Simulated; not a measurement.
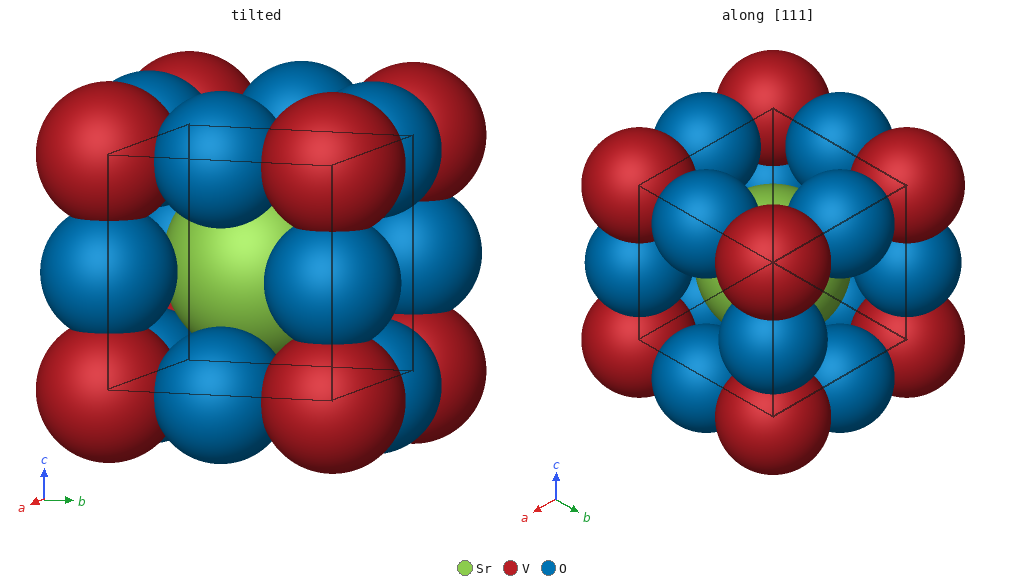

A space-filling rendering, viewed slightly off an axis and along [111]. Thin lines show the conventional unit cell, with boundary atoms drawn in all their periodic places.

- Its composition is SrVO₃.
- The structure has Pm-3m (No. 221) symmetry and a primitive cubic lattice.
- Its structure type: cubic perovskite.
- The cell has 5 atoms, namely 1 Sr, 1 V, 3 O.
- Each Sr is bonded to twelve O in a cuboctahedral arrangement. Around each V lie six O in an octahedral arrangement. The O atoms are each bonded to four Sr and two V in a distorted octahedral arrangement.

The model was built from a structure as deposited in the Crystallography Open Database. Earlier steps of the study may have refined or changed the cell and positions. It was set up as input for a calculation with the program.

Timing: the run behind this (5 atoms in its input) lasted 85 s of wall time on 2 threads of Intel Xeon Platinum 8375C (Ice Lake), with a peak memory of 0.4 GiB. The host was shared with other jobs. The program was a development build.
